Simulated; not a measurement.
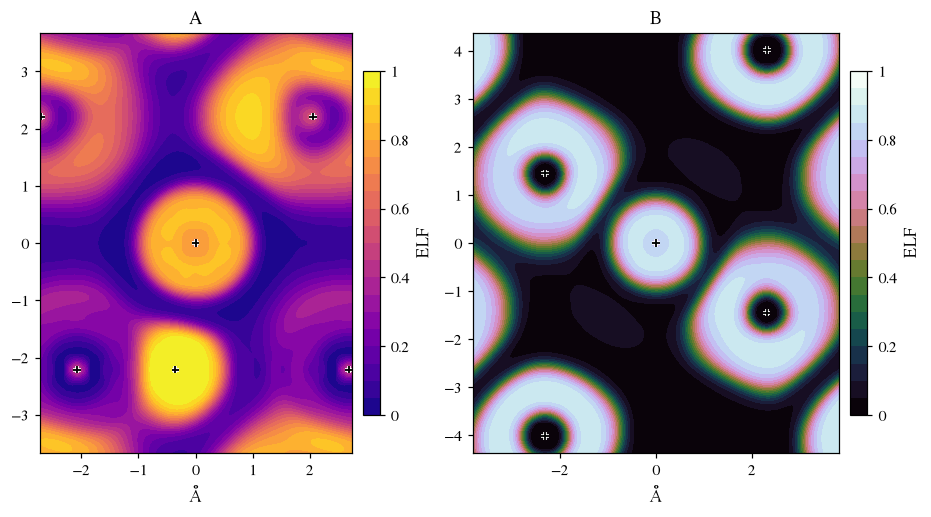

The ELF of 2 systems, each on a plane through atoms (crosses mark nuclei in the plane).

All numbers below come from DFT, PBE, plane waves, PAW.

System 1: CsLuS2, the (010) plane of the conventional cell. Space group C2/m; a structure from a database of computed crystals, not necessarily the ambient phase; started from the database structure prototype, which need not be the ambient phase; changed on purpose from its base cell (uniaxial x strain -2.5%).

System 2: CaGaSiH, the (110) plane of the conventional cell. Space group P3m1; started from the measured structure prototype, which need not be the ambient phase; changed on purpose from its base cell (biaxial xy strain -5.8%); computed pressure about 13 GPa in this cell.

```xyz
4
Lattice="3.8308 0.0000 0.0000 -1.9154 3.3176 0.0000 0.0000 0.0000 4.7509" Properties=species:S:1:pos:R:3 pbc="T T T"
Ca    0.0000    2.2117    4.7435
Ga    0.0000    0.0000    2.6735
Si    1.9154    1.1058    2.0453
H     0.0000    0.0000    4.3888
```

### Which map belongs to which system?

Panel A is system 2, CaGaSiH: the plane holds Ca, Ga, Si and H. Ga–H (1.72 Å): the ELF climbs to about 1 towards the hydrogen. Panel B is system 1, CsLuS2: the plane holds Cs, Lu and S. Lu–S (2.72 Å): the ELF peaks at about 0.90 in the valence shell of S, 0.9 Å from its nucleus, and is about 0.30 at the midpoint.

Time and hardware: of two timed runs behind this (PBE single point; inputs of 4 atoms), the shorter needed 6.8 s of wall time and the longer 13 s, on 4 threads of Arm Neoverse N1 or Arm Neoverse V1. Launch command: `dft run input.yaml --threads 4 --pin off --max-ram 4608MiB --backend cpu --events-out ev --progress --plain --runs-dir out`. The hosts were shared with other jobs. The program was a development build.
